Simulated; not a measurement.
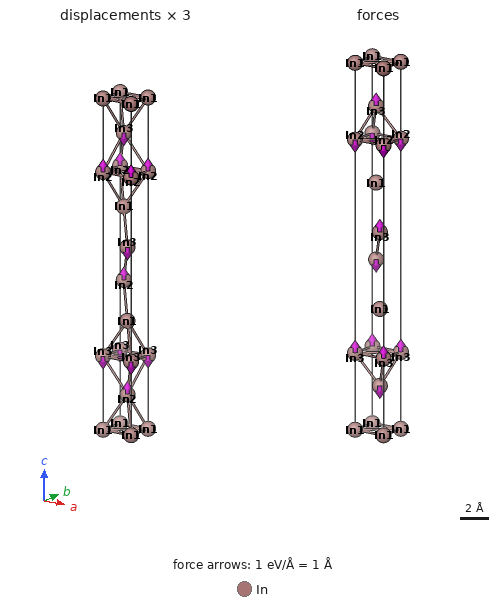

Left: a symmetric starting cell of In, with purple arrows for the displacements applied to it (without the part that the change of the cell carries along). Right: the displaced structure with the computed forces. Besides, the cell is strained by +10.8 % along c and +1.8 % across it (volume +14.7 %). The picture is a ball-and-stick view of the conventional cell (3 times the calculation's cell), seen slightly off an axis. Lengths and directions refer to the drawn axes.

All numbers below come from DFT PBEsol, scalar-relativistic, plane waves, PAW. (plane-wave cutoff 420 eV; k-point mesh 15 × 15 × 15; occupations gaussian; smearing width 0.1 eV; no spin polarisation)

Q: Describe the distortion and the response.

A: Atoms are displaced by 0.34 Å relative to the cell: In3 0.34 Å along −c. No relaxation follows. The starting cell wasn't computed here and needn't be at equilibrium, so pressure and forces aren't due to the change alone. The pressure is −2.4 GPa (not all of it need come from the change, since the unchanged cell can be under pressure at this level too). The principal stresses (compression positive) are −1.8 GPa along c and −2.7 GPa across it. The largest forces, 1 eV/Å, act on In2 and In3; on In3 it points along +c. The forces point straight back along the displacements (cosine −1.00). Among the bonded contacts that change: In–In 3.352 → 3.905 Å, In–In 3.339 → 3.053 to 3.398 Å. The space group stays R-3m (No. 166).

The PBEsol single point behind this (3 atoms in its input) needed 42 s (wall time) on one thread (processor not recorded). The program was a development build.
